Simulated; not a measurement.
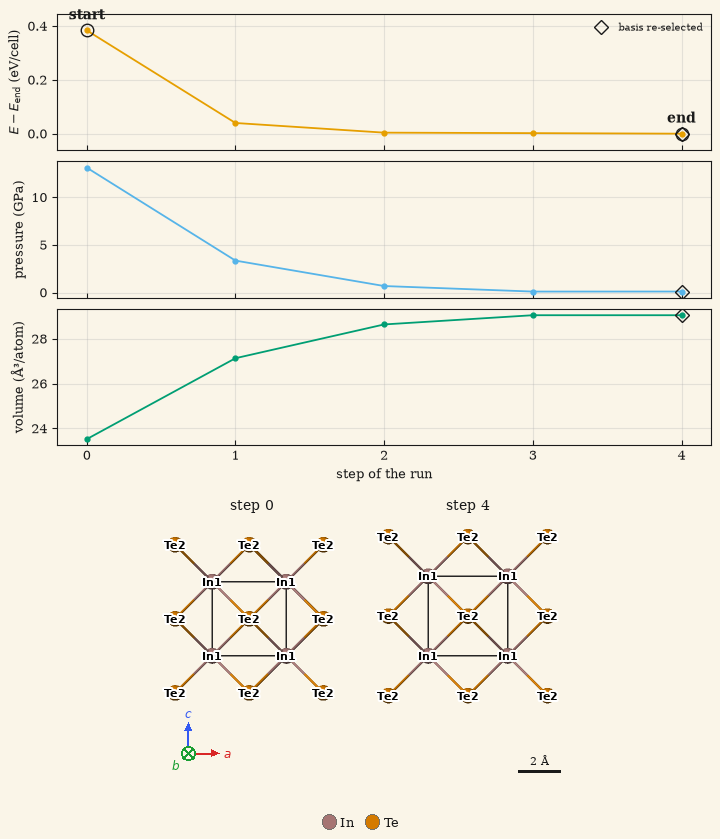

First and last geometry of a relaxation of crystalline InTe (set up in Pm-3m) (coarse preliminary run), with the history of the run. The picture is a ball-and-stick view of the cell of the calculation, seen along the b axis.

Computed with DFT PBE, scalar-relativistic, plane waves, PAW.

Input file:
```yaml
crystal:
  lattice:
    - [3.61, 0.0, 0.0]
    - [0.0, 3.61, 0.0]
    - [0.0, 0.0, 3.61]
  atoms:
    - { symbol: In, position: [0.0, 0.0, 0.0] }
    - { symbol: Te, position: [0.5, 0.5, 0.5] }
basis:
  ecutwfc: 420
kpoints:
  mp_grid: { grid: [6, 6, 6] }
hamiltonian:
  xc: pbe
scf:
  occupations: { method: gaussian, width: 0.1 }
output:
  forces: true
  stress: true
  eigenvalues: true
relax:
  adjacent_minimum: "off"
  f_tol: 0.05
  max_steps: 80
  cell: { stress_tol: 0.5 }
```

### What do the curves and the structures tell?

It converged. After 3 accepted moves (4 points after the start) the energy has fallen by 0.384 eV per cell of the calculation. All forces vanish by symmetry, so only the cell relaxes. The pressure goes from 13.11 to 0.10 GPa. At 1 point the geometry stayed and the basis and grid were re-selected for the new cell (energy shift of 2.0 meV per cell of the calculation at most each time). The atoms keep their places relative to the cell (all moves are under 0.005 Å). The volume changes by +23.5 %, with a = b = c 3.610 → 3.873 Å (+7.3 %). Among the contacts that change: In1–Te2 3.126 → 3.354 Å. The space group stays Pm-3m (No. 221).

Run time: a run of the PBE cell relaxation behind this (2 atoms in its input) took 5.6 s of wall time on one thread of Arm Neoverse V2. Command: `dft run input.yaml --threads 1 --pin off --max-ram 2560MiB --backend cpu --events-out ev --progress --plain --runs-dir out`. The host was shared with other jobs. The program was a development build.
